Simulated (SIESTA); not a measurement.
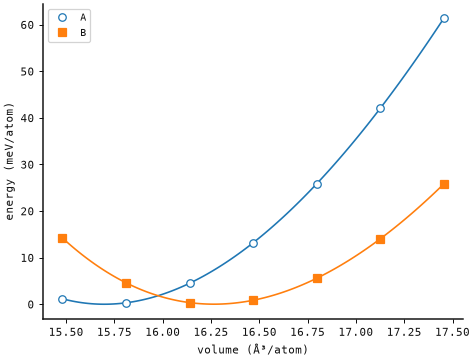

The figure compares two calculations of the energy against volume, each curve from its own zero. The first is for CdO, space group P6_3mc (No. 186).

The cell holds 4 atoms.

Calculation (SIESTA 5.4.2): DFT in numerical atomic orbitals with pseudopotentials, no spin polarisation; energies at scaled volumes of the given cell, shape and fractions fixed, counted from the fit's minimum, third-order Birch-Murnaghan fit. Level: LDA.

- k mesh: 8×8×5
- occupations: Fermi–Dirac
- smearing width: 0.05 eV
- potentials: PseudoDojo 0.4 standard, converted to PSML, two zetas on semicore shells
- program settings: basis DZP, mesh cutoff 800 Ry

In the second, the level changes from LDA to PBEsol.

Q: Which of A and B is the second calculation, and what did the change do?

A: B. The equilibrium volume rises from 15.70 to 16.27 Å³/atom (+3.6 %) and the bulk modulus falls from 122 to 109 GPa (−11 %).

For both, limits of the calculation: mulliken charges of long orbitals; shape and atomic fractions are frozen while scaling, which makes layered, chain and framework solids too stiff.

V0 and the bulk modulus come from third-order Birch–Murnaghan fits.

Wall-clock times with 4 atoms in the input: LDA single point (7 runs), 30 to 36 s each; PBEsol single point (7 runs), 35 to 39 s each; LDA equation of state, 3.8 min; PBEsol equation of state, 4.3 min. They ran on one thread of Arm Neoverse V1. Each time covers all that its run computed. The hosts were shared, so the times are rough.
